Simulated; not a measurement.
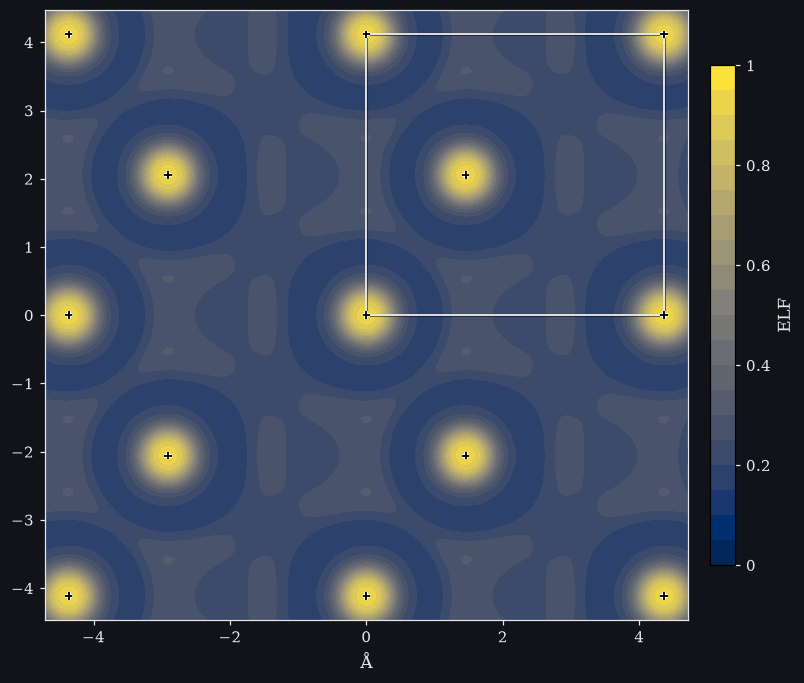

The electron localisation function on a plane through atoms (crosses mark nuclei in the plane).

Theory: DFT PBEsol, scalar-relativistic, plane waves, PAW.

Candidates:
A. MgO, a = 2.98 Å, b = 2.98 Å, c = 4.40 Å, α = 90.00°, β = 90.00°, γ = 90.00°. Space group I4/mmm; changed on purpose from its base cell (strain +0.0450 x Voigt [0, 0, 1, 0, 0, 0], atoms carried along); computed pressure about −6 GPa in this cell.
B. Cu, a = 2.58 Å, b = 4.37 Å, c = 4.12 Å, α = 90.00°, β = 90.00°, γ = 90.00°. Space group Cmcm; a structure from a database of computed crystals, not necessarily the ambient phase; changed on purpose from its base cell (strain +0.0250 x Voigt [1, 0, 0, 0, 0, 0], atoms carried along); computed pressure about −4 GPa in this cell; computed without spin polarisation.
C. Te₂Au, a = 4.16 Å, b = 4.16 Å, c = 5.08 Å, α = 90.00°, β = 90.00°, γ = 120.00°. Space group P-3m1; computed without spin polarisation.

Which candidate gave the map?

Answer. Candidate B: Cu on the (100) plane of the conventional cell, which holds Cu. Cu–Cu (2.52 Å): the ELF is about 0.20 at the midpoint (no shared electron pair shows on this line).

Wall time of the runs: PBEsol single point (2 runs, 2 atoms), 2 to 67 s each; PBEsol cell relaxation (3 atoms), 1.9 min. They ran on one thread of Arm Neoverse V1. The times give a sense of scale, and aren't a controlled comparison. The hosts were shared, and the program was a development build.
